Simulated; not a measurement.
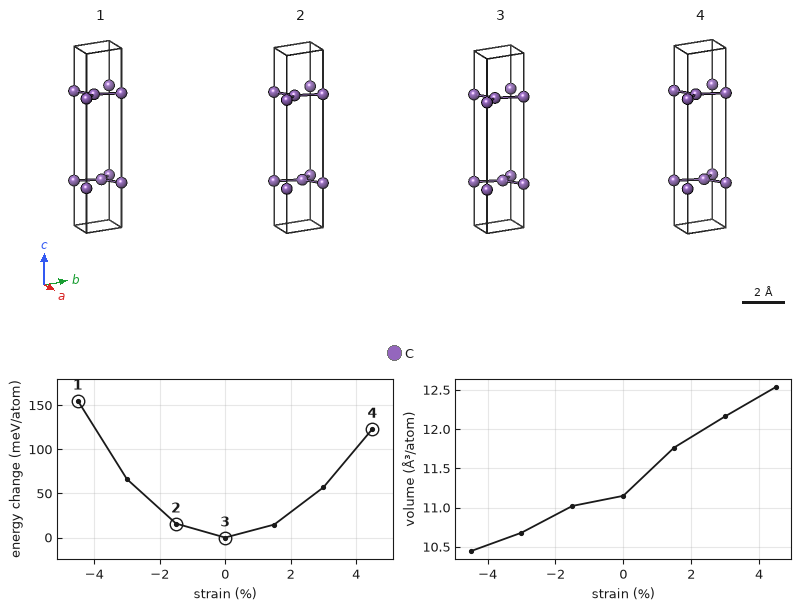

Members of a series of calculations on a crystal of C (set up in P6_3/mmc), marked on the first curve. Style: ball-and-stick. Shown: the cell of the calculation, slightly off an axis.

All numbers below come from DFT PBE, scalar-relativistic, plane waves, PAW. Set-up: plane-wave cutoff 420 eV; k-point mesh 24 × 24 × 6; occupations gaussian; smearing width 0.1 eV; no spin polarisation.

> Describe the series.

Biaxial strain in the a–b plane, c and atoms relaxed. 1 (strain −4.5 %): energy change 155 meV/atom, volume 10.44 Å³ per atom. 2 (strain −1.5 %): energy change 15.9 meV/atom, volume 11.02 Å³ per atom. 3 (strain 0.0 %): energy change 0.0 meV/atom, volume 11.15 Å³ per atom. 4 (strain 4.5 %): energy change 123 meV/atom, volume 12.54 Å³ per atom. The rest compares 1 with 4. The volume changes by +20.0 %, with a = b 2.356 → 2.578 Å (+9.4 %), c 8.694 → 8.717 Å (+0.3 %). Near-neighbour distances before and after: C–C 1.360 → 1.488 Å.

Limits of the set-up: without a dispersion correction the spacing of layers or molecules that only dispersion holds together is unreliable.

Wall times with 4 atoms in the input, where recorded: PBE single point, 7.3 s on one thread of Arm Neoverse V1; PBE cell relaxation (6 runs), 29 s to 5.5 min each on one thread of Intel Xeon at 2.5 GHz (Skylake/Cascade Lake). The times give a sense of scale, and aren't a controlled comparison. The hosts were shared with other jobs. The program was a development build.
